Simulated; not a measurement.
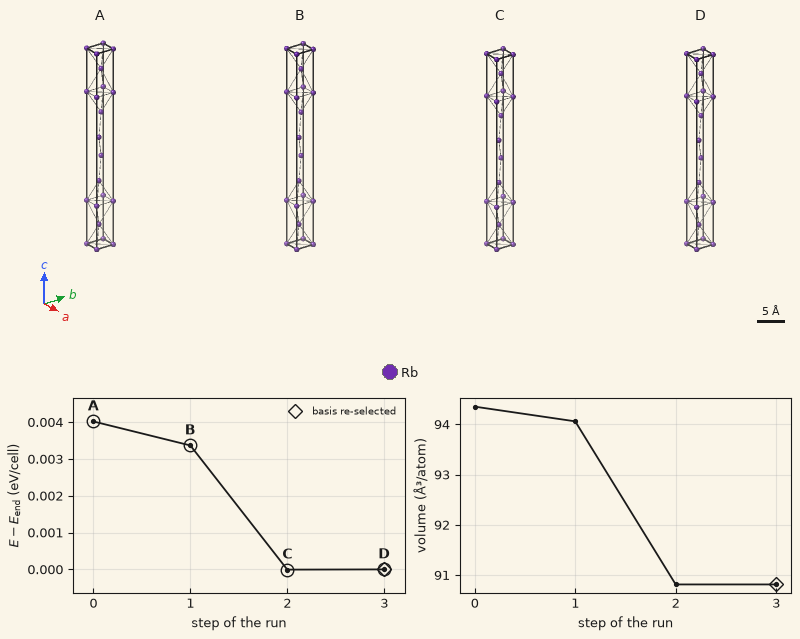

Frames of a relaxation of crystalline Rb (set up in R-3m), marked on the history of the run. A ball-and-stick model of the conventional cell (3 times the calculation's cell), seen slightly off an axis. Lengths and directions refer to the drawn axes.

Level of theory: DFT PBE, scalar-relativistic, plane waves, PAW. Set-up: plane-wave cutoff 420 eV; k-point mesh 12 × 12 × 12; occupations gaussian; smearing width 0.1 eV; no spin polarisation; cell and atoms relaxed; force threshold 0.005 eV/Å; at most 80 steps.

Q: What happens along the run?

A: The largest moves relative to the cell, 0.008 Å, are those of Rb atoms. The volume changes by −3.7 %, with a = b 5.075 → 5.052 Å (−0.4 %), c 38.067 → 36.971 Å (−2.9 %). Among the contacts that change: Rb–Rb 5.155 → 5.035 Å, Rb–Rb 5.075 → 5.052 Å. The space group stays R-3m (No. 166). The energy falls by 4.0 meV per cell of the calculation in 2 accepted moves (3 points after the start). The largest force component goes from 0.0029 to 0.00082 eV/Å. Pressure: −0.08 GPa at the start and 0.02 GPa at the end. The SCF was repeated once at an unchanged geometry on a basis and grid sized afresh for the cell, which shifted the energy by less than 0.05 meV per cell of the calculation at most. Cost: 3.2 min on 1 thread of Arm Neoverse V1 (shared host), peak memory 1 GiB. Energy changes below include the shifts from bases selected anew. From step 0 to 1: volume −0.3 %, energy −0.7 meV per cell of the calculation. From step 1 to 2: volume −3.4 %, energy −3.4 meV per cell of the calculation. From step 2 to 3: energy +0.0 meV per cell of the calculation.
